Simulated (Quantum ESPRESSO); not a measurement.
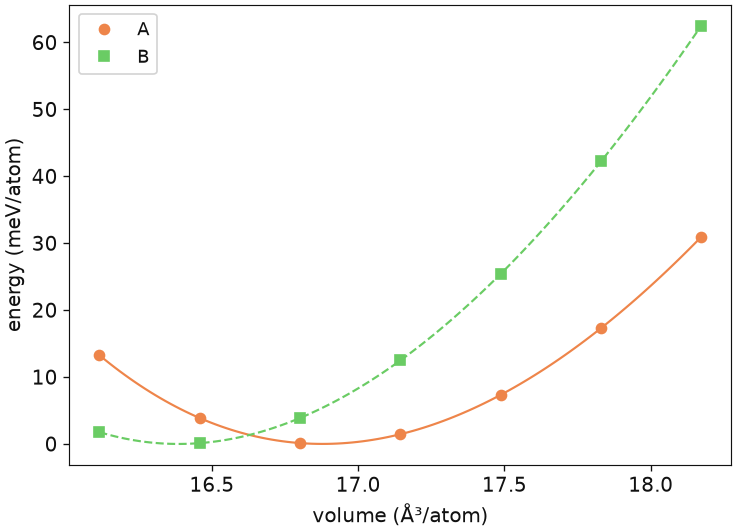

The figure shows the energy against volume, with one curve for each functional, for TiClO (space group Pmmn). The labels are replaced by letters. In alphabetical order the cases are: LDA; PBEsol.

Calculation (Quantum ESPRESSO 7.5): plane-wave DFT, no spin polarisation; energies at scaled volumes of the given cell, shape and fractions fixed, counted from the fit's minimum, third-order Birch-Murnaghan fit. All runs: no spin polarisation.

- k mesh: 8×7×4
- occupations: Fermi–Dirac
- smearing width: 0.05 eV
- wave cutoff: 612.3 eV
- density cutoff: 4898 eV

Q: Which letter stands for which functional?

A: A: PBEsol; B: LDA.

Keep in mind: the atomic fractions, and in a volume scan the shape, are frozen while scaling, which makes layered, chain and framework solids too stiff.

Cost: 16 timed runs behind this (inputs of 6 atoms) needed 80 s to 17 min of wall time each (median 2.3 min), on 2 MPI ranks of Arm Neoverse N1 or Arm Neoverse V1. The hosts were shared with other jobs, which can slow a run.
